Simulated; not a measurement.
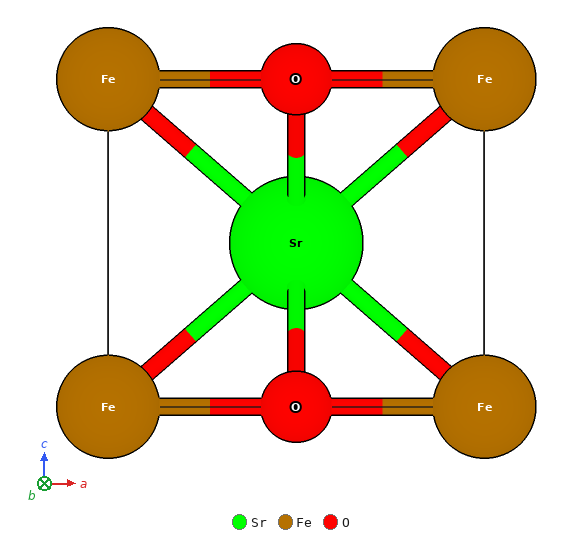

The figure gives a ball-and-stick picture of the atoms, viewed along the b axis. One conventional unit cell is framed, with atoms on its boundary repeated.

Lattice: a = 4.056 Å, b = 4.056 Å, c = 3.532 Å, α = 90.00°, β = 90.00°, γ = 90.00°.

Connected in the drawing: Fe–O up to 2.56 Å, O–Sr up to 3.39 Å (cut-off distances).

The composition is SrFeO₂.

Q: What is the coordination of Sr?

A: Eight O in a distorted cubic arrangement at about 2.7 Å.

Q: In how many dimensions do the bonds extend?

A: With all bonds counted the structure is a three-dimensional framework. Leaving out the bonds to Sr, what remains is FeO2 layers parallel to (001).

The structure is a structure as deposited in the Crystallography Open Database, scaled to 105.0 % of the listed volume; no relaxation was done. It went into a calculation with the program.

The run behind this (8 atoms in its input) needed 55 s (wall time) on one thread (processor not recorded). The program was a development build.
